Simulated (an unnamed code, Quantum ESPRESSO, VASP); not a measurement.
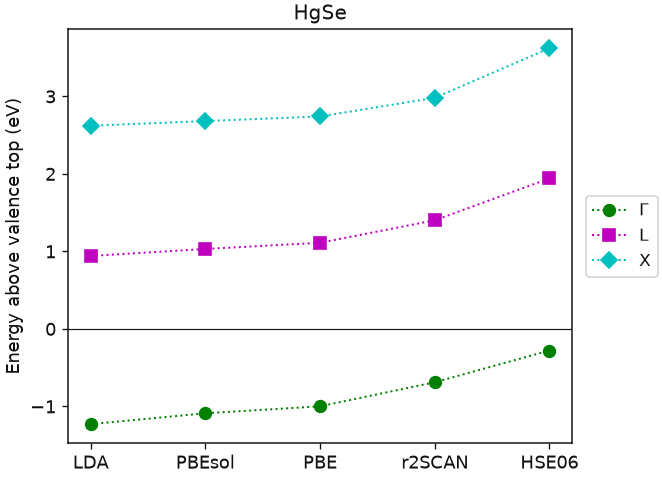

Lowest conduction level at each named k point, counted from the valence-band top at Γ, by several methods on one cell of zincblende HgSe, space group F-43m (No. 216), 2 atoms in the primitive cell; cubic a = 6.197 Å. All runs are without spin-orbit coupling and carry no moments. A negative value at Γ means that the s-like level, then filled, lies under the p-like triplet: the bands are inverted and there is no gap.

> How do the methods rank at Γ?

From low to high: LDA −1.23, PBEsol −1.09, PBE −1.00, r2SCAN −0.69, HSE06 −0.28 eV.

```csv
method,program,Γ (eV),L (eV),X (eV)
LDA,Quantum ESPRESSO,−1.23,0.94,2.62
PBEsol,unnamed-code LAPW,−1.09,1.03,2.68
PBE,unnamed-code LAPW,−1.00,1.11,2.74
r2SCAN,unnamed-code LAPW,−0.69,1.40,2.98
HSE06,VASP,−0.28,1.94,3.62
```

Settings. LDA: PseudoDojo 0.4.1 SR LDA standard, 8×8×8 k mesh, 1170 eV cutoff, Fermi-Dirac smearing of 0.05 eV (Quantum ESPRESSO 7.5). PBEsol: all-electron LAPW, 8×8×8 k mesh, Fermi-Dirac smearing of 0.05 eV (unnamed code). PBE: all-electron LAPW, 8×8×8 k mesh, Fermi-Dirac smearing of 0.05 eV (unnamed code). r2SCAN: all-electron LAPW, 8×8×8 k mesh, Fermi-Dirac smearing of 0.05 eV (unnamed code). HSE06: VASP PAW PBE potentials, release 64 (Hg, Se), 4×4×4 k mesh, 600 eV cutoff, Fermi-Dirac smearing of 0.05 eV (VASP 6.6.1).

These are five of the 19 methods that were run on this cell. The runs come from different programs and meshes, which adds differences of its own. Spin-orbit coupling is left out, which matters for Hg and Se. HSE06: the k mesh is coarse, so the values aren't converged, least of all with exact exchange. HSE06: the PAW data sets were made with another functional.

Wall-clock times with 2 atoms in the input: PBE single point in the unnamed code, 29 s on one thread; PBEsol single point in the unnamed code, 29 s on one thread; r2SCAN single point in the unnamed code, 33 s on one thread. They ran on various AMD EPYC, Arm Neoverse and Intel Xeon processors. Each time covers all that its run computed. The hosts were shared, and the unnamed code was a development build.
